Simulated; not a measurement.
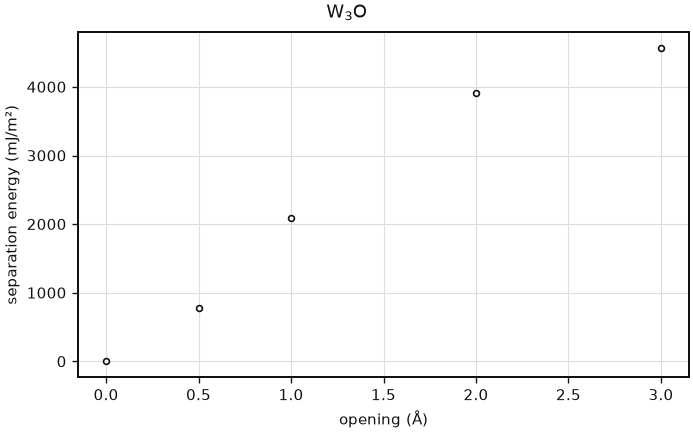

Calculation: rigid opening of a crystal across a plane by lengthening cell vector c along the normal, one cut a cell, unrelaxed, by plane-wave density functional theory with PAW datasets, free energies less that of the undisturbed cell; scalar-relativistic. Level: PBE, no spin polarisation.

wave cutoff 420 eV; k mesh 8×8×4; occupations Gaussian; smearing width 0.15 eV; k shift (0, 0, 0) (mesh steps); start relaxed; height of the cut 0 (fraction of cell vector c).

The given structure:
```xyz
16
Lattice="0.0000 -4.8845 0.0000 0.0000 0.0000 -4.8845 9.7690 0.0000 0.0000" Properties=species:S:1:pos:R:3 pbc="T T T"
W     1.8317   -1.2211   -4.8845
W     6.7162   -1.2211   -4.8845
W     4.2739   -2.4423   -1.2211
W     9.1584   -2.4423   -1.2211
W     0.6106   -4.8845   -2.4423
W     5.4951   -4.8845   -2.4423
W     1.8317   -3.6634   -4.8845
W     6.7162   -3.6634   -4.8845
W     4.2739   -2.4423   -3.6634
W     9.1584   -2.4423   -3.6634
W     3.0528   -4.8845   -2.4423
W     7.9373   -4.8845   -2.4423
O     1.8317   -2.4423   -2.4423
O     6.7162   -2.4423   -2.4423
O     9.1584    0.0000    0.0000
O     4.2739    0.0000    0.0000
```

**Figure.** Separation energy against opening for W₃O, space group Pm-3n (No. 223).

The separation energy rises from 0.0 mJ/m² at opening 0.0 Å to 4564.8 mJ/m² at 3.0 Å.

Limits of the calculation: no spin polarisation, a magnetic state may lie lower.

Time and hardware: 5 of the runs behind this (PBE single point; inputs of 16 atoms) needed 54 s to 4.1 min of wall time each (median 2 min), on 2 threads of Arm Neoverse V2. Launch command: `dft run input.yaml --threads 2 --pin off --max-ram 5120MiB --backend cpu --events-out ev --progress --plain --runs-dir out`. The hosts were shared, and the program was a development build.
